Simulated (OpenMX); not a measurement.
# Energy of SiO2 along an even scaling of the cell

System: SiO2 (P3₂21, 9 atoms in the cell).
Method: Kohn-Sham DFT of a periodic cell, LDA, OpenMX 2013 LDA set, no spin polarisation (OpenMX 3.8.5).

The 7 runs differ only in the geometry, by an even scaling of the cell at fixed fractional positions. The structure derives from a Materials Project entry.

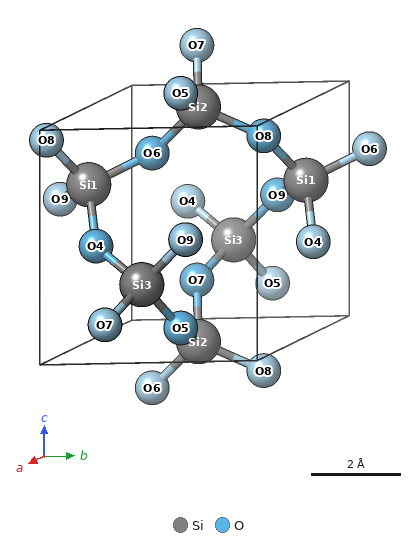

Figure 1. The structure of run 4 (ball-and-stick view of the cell of the calculation, seen at an oblique angle; neighbours outside the cell are drawn fainter; atoms are numbered from 1 in the order of the input). An atom can appear more than once, as a periodic image.

### Input of run 4
```
System.CurrrentDirectory             ./
System.Name                          SiO2
DATA.PATH                            ./DFT_DATA13
level.of.stdout                      1
level.of.fileout                     0
Species.Number                       2
<Definition.of.Atomic.Species
  Si  Si7.0-s2p2d1           Si_CA13
  O   O6.0-s2p2d1            O_CA13
Definition.of.Atomic.Species>

Atoms.Number                         9
Atoms.SpeciesAndCoordinates.Unit     FRAC
<Atoms.SpeciesAndCoordinates
    1  Si    0.4687982300    0.0000000000    0.6666666667   2.000  2.000
    2  Si    0.5312017700    0.5312017700    0.0000000000   2.000  2.000
    3  Si    0.0000000000    0.4687982300    0.3333333333   2.000  2.000
    4  O     0.7314397900    0.1445383600    0.4521804000   3.000  3.000
    5  O     0.8554616400    0.5869014300    0.1188470667   3.000  3.000
    6  O     0.4130985700    0.2685602100    0.7855137333   3.000  3.000
    7  O     0.2685602100    0.4130985700    0.2144862667   3.000  3.000
    8  O     0.5869014300    0.8554616400    0.8811529333   3.000  3.000
    9  O     0.1445383600    0.7314397900    0.5478196000   3.000  3.000
Atoms.SpeciesAndCoordinates>

Atoms.UnitVectors.Unit               Ang
<Atoms.UnitVectors
     4.9165578074    0.0000000000    0.0000000000
    -2.4582789037    4.2578639604    0.0000000000
     0.0000000000    0.0000000000    5.4316252501
Atoms.UnitVectors>

scf.XcType                           LDA
scf.SpinPolarization                 off
scf.ElectronicTemperature            580.226
scf.energycutoff                     400.0
scf.maxIter                          100
scf.EigenvalueSolver                 band
scf.Kgrid                            7 7 5
scf.Mixing.Type                      rmm-diisk
scf.Init.Mixing.Weight               0.05
scf.Min.Mixing.Weight                0.001
scf.Max.Mixing.Weight                0.3
scf.Mixing.History                   25
scf.Mixing.StartPulay                8
scf.criterion                        1.0e-8
scf.stress.tensor                    on
MD.Type                              nomd
Band.dispersion                      on
Band.Nkpath                          9
<Band.kpath
   15   0.000000  0.000000  0.000000    0.500000  0.000000  0.000000  G M
    9   0.500000  0.000000  0.000000    0.333333  0.333333  0.000000  M K
   18   0.333333  0.333333  0.000000    0.000000  0.000000  0.000000  K G
   12   0.000000  0.000000  0.000000    0.000000  0.000000  0.500000  G A
   15   0.000000  0.000000  0.500000    0.500000  0.000000  0.500000  A L
    9   0.500000  0.000000  0.500000    0.333333  0.333333  0.500000  L H
   18   0.333333  0.333333  0.500000    0.000000  0.000000  0.500000  H A
   12   0.500000  0.000000  0.500000    0.500000  0.000000  0.000000  L M
   12   0.333333  0.333333  0.000000    0.333333  0.333333  0.500000  K H
Band.kpath>
```

Command:
```bash
openmx SiO2.dat -nt 1 > SiO2.std
```

Lattice vectors (Å) and fractional positions of run 4:
```
   4.916558    0.000000    0.000000
  -2.458279    4.257864    0.000000
   0.000000    0.000000    5.431625
Si  0.468798  0.000000  0.666667
Si  0.531202  0.531202  0.000000
Si -0.000000  0.468798  0.333333
O   0.731440  0.144538  0.452180
O   0.855462  0.586901  0.118847
O   0.413099  0.268560  0.785514
O   0.268560  0.413099  0.214486
O   0.586901  0.855462  0.881153
O   0.144538  0.731440  0.547820
```

Run 6 has the same physical settings and fractional positions; its lattice vectors (Å) are:
```
   4.981257    0.000000    0.000000
  -2.490628    4.313895    0.000000
   0.000000    0.000000    5.503102
```

### Results, with one run withheld

| run | volume per atom (Å³) | free energy per atom, from the lowest run given (meV) | gap on the mesh (eV) |
| --- | --- | --- | --- |
| 1 | 11.876 | 40.53 | 6.65 |
| 2 | 12.129 | 19.68 | 6.48 |
| 3 | 12.381 | 6.45 | 6.31 |
| 4 | 12.634 | 0.11 | 6.14 |
| 5 | 12.887 | 0.00 | 5.96 |
| 6 | 13.139 | ? | ? |
| 7 | 13.392 | 16.22 | 5.61 |

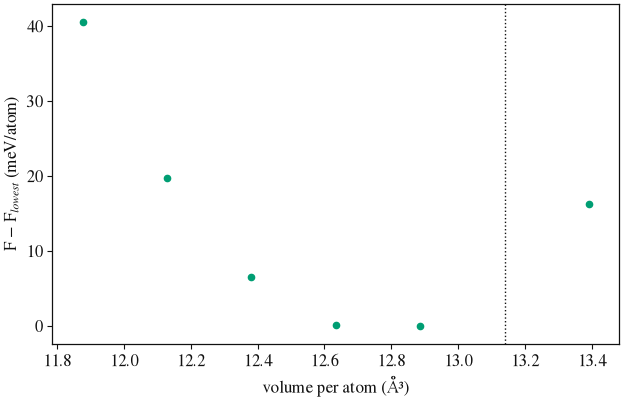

Figure 2. Free energy per atom of the runs given; the dotted line marks run 6.

Fit the runs given and predict run 6.

A cubic polynomial in V^(−2/3) (the Birch–Murnaghan form), fitted to the 6 runs given, misses them by at most 0.02 meV per atom. With x = V^(−2/3) − 0.18533 Å⁻², it reads F = 1.8414 + 2268 x + 5.0728e+05 x² − 54752 x³ (meV per atom). At run 6 it gives 5.53 meV per atom, and the run itself gives 5.54. The fit has its minimum at 12.764 Å³ per atom, where V d²F/dV² gives 190 GPa. Cell shape and fractional positions are held, so this is the stiffness under even scaling; the relaxed bulk modulus wasn't computed. The gap on the mesh goes, without turning, from 6.65 eV in run 1 to 5.61 eV in run 7; run 6 has 5.79 eV. These are gaps of this functional on this mesh, which can miss the band edges; they aren't the measured gap.

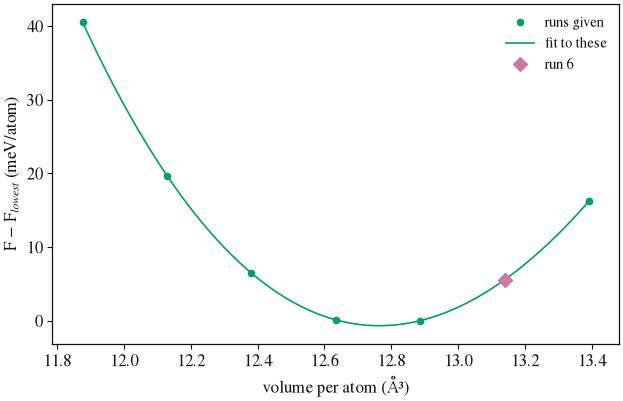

Figure 3. The fit and the withheld run.

### Some lines of the output (run 6)
```
[...]
  Cell_Volume =    798.017796395148 (Bohr^3)
        Total energy (Hartree) at MD = 1
   kloop=0
   kloop=1
   kloop=122
```

Notes: With a small basis of atomic orbitals these values can differ much from converged plane-wave results.

Wall-clock times with 9 atoms in the input: LDA single point (6 runs), 2.8 to 3.1 min each; LDA band structure, 3.3 min. They ran on one thread of Arm Neoverse V2. The times give a sense of scale, and aren't a controlled comparison. The hosts were shared, so the times are rough.
